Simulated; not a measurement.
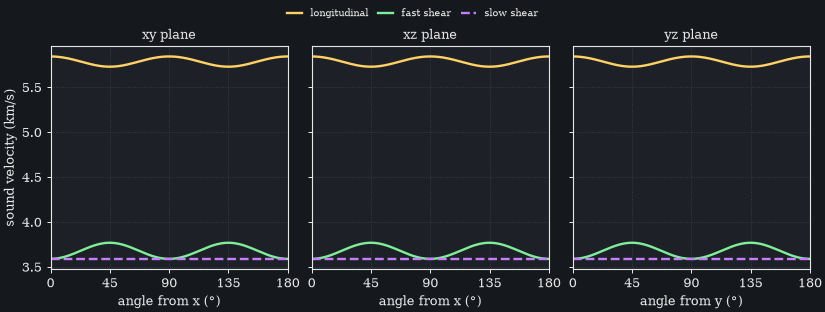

Figure. Sound velocities against the direction of travel in the xy, xz and yz planes, from the elastic constants and the density for Mg₂Ge, space group Fm-3m (No. 225).

Along x the longitudinal wave runs at 5.84 km/s and the transverse ones at 3.59 and 3.59 km/s, the same along y and z; along x + y they run at 5.73, 3.77 and 3.59 km/s (density 3.1 g/cm³). Over all directions E runs from 94 to 101 GPa, a ratio of 1.08, so the solid is nearly isotropic. E is 101 GPa along x, y and z alike, and 94 GPa along the body diagonal x + y + z. The Hill averages are K = 47 GPa and G = 42 GPa; K/G = 1.13.

Method: plane-wave DFT, no spin polarisation; elastic constants in Voigt order on the axes of the given cell. Level: LDA.

- k mesh: 5×5×5
- occupations: Fermi–Dirac
- smearing width: 0.05 eV
- potentials: built-in PAW
- wave cutoff: 420 eV
- density cutoff: 1680 eV
- program settings: xc grid level 1

Structure:
```
CELL_PARAMETERS angstrom
0.00000 3.18900 3.18900
3.18900 0.00000 3.18900
3.18900 3.18900 0.00000
ATOMIC_POSITIONS crystal
Ge 0.00000 0.00000 0.00000
Mg 0.75000 0.75000 0.75000
Mg 0.25000 0.25000 0.25000
```

Cost: a run of the LDA elastic-constant calculation behind this (3 atoms in its input) took 10 s of wall time on one thread of Intel Xeon at 2.3 GHz, with a peak memory of 0.37 GiB. The command was `dft run input.yaml --threads 1 --pin off --max-ram 3584MiB --backend cpu --events-out ev --progress --plain --runs-dir out`. The host was shared, so the time is rough. The program was a development build.
